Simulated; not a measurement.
**GaP: geometry relaxation (part 3 of 3)**

GaP (2 atoms in the cell); DFT PBEsol, scalar-relativistic, plane waves, PAW, spin-polarised; cutoff 420 eV, 1×1×28 k-mesh, Gaussian smearing of 0.05 eV, collinear spins. The structure derives from an entry of the Crystallography Open Database. It belongs to a series of runs on one base structure; here: strip chain of atoms.

Geometry of the input (Å; fractional positions):
```
10.9000  0.0000  0.0000
0.0000  9.3000  0.0000
0.0000  0.0000  2.2466
Ga 0.4125  0.5000  0.0000
P  0.5875  0.5000  0.5000
```

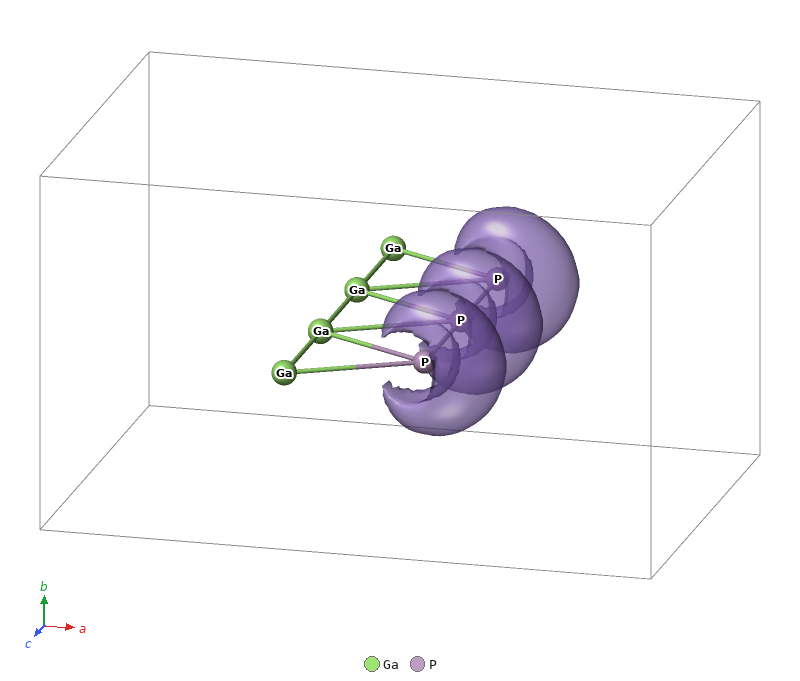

Figure 1. Isosurface of the electron localisation function at 0.8 (purple), seen from the side, at a tilt. Core shells and regions of very low density are left out. Sticks mark near contacts. Counts are for one cell; the picture repeats the cell along the surface.  Values along some short contacts: Ga–Ga (2.44 Å): the ELF is about 0.50 at the midpoint; no localised pair between them. P–P (2.44 Å): the ELF peaks at about 0.75 between the atoms (a covalent bond).

**Results in brief**

- outcome: converged
- electrons treated: 18
- free energy: −4481.4496 eV
- Fermi energy: −2.346 eV
- gap on the k-point mesh: none (metallic)
- net moment of the cell: 0.00 μB
- integrated absolute moment: 0.00 μB
- final volume: 247.19 Å³
- largest force (length of the vector) at the end: 0.002 eV/Å
- wall time: 23 s (CPU time 46 s)
- peak memory: 0.55 GiB

**Notes**

Warnings of the run: starting moments were lost or changed; the exchange-correlation potential is rough where the density is thin.

Hardware used: 2 threads of AMD EPYC 9R45 (Zen 5). The host was shared with other jobs. The program was a development build.
